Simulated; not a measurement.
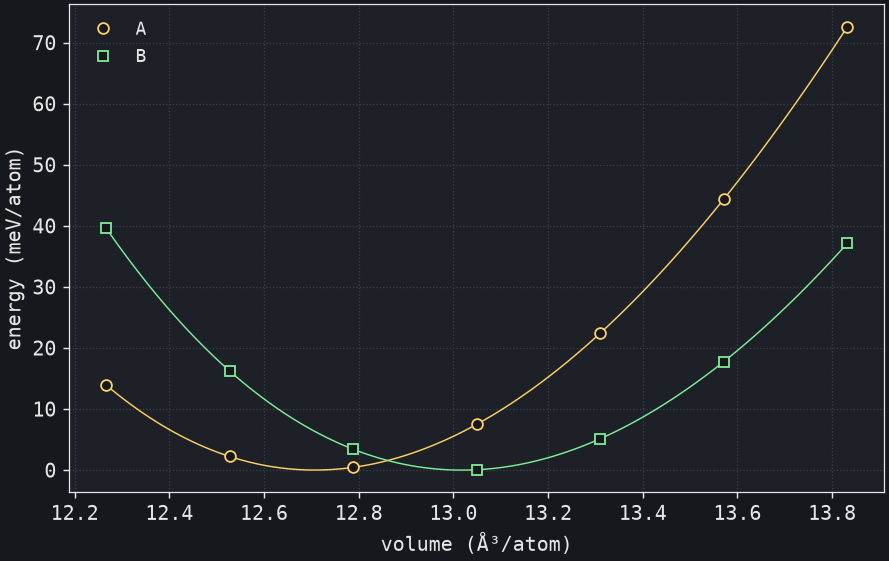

The figure compares two calculations of the energy against volume, each curve from its own zero. The first is for SiRu, space group P2_13 (No. 198).

The cell holds 8 atoms.

Computed with an electronic-structure code: plane-wave DFT, no spin polarisation; energies at scaled volumes of the given cell, shape and fractions fixed, counted from the fit's minimum, third-order Birch-Murnaghan fit. Level: r2SCAN.

k mesh 6×6×6; occupations Fermi–Dirac; smearing width 0.05 eV; potentials built-in PAW; wave cutoff 500 eV; density cutoff 2000 eV.

In the second, the level changes from r2SCAN to LDA. The second calculation uses wave cutoff 420.0 eV.

Which of A and B is the second calculation, and what did the change do?

A. The equilibrium volume falls from 13.02 to 12.71 Å³/atom (−2.4 %) and the bulk modulus rises from 262 to 274 GPa (+4.6 %).

For both, limits of the calculation: the atomic fractions, and in a volume scan the shape, are frozen while scaling, which makes layered, chain and framework solids too stiff.

V0 and the bulk modulus come from third-order Birch–Murnaghan fits.

Time and hardware: 16 timed runs behind this (inputs of 8 atoms) needed 2.5 to 82 s of wall time each (median 11 s), on 4 threads of Arm Neoverse V1 or Intel Xeon Platinum 8375C (Ice Lake). The hosts were shared, so the times are rough. The program was a development build.
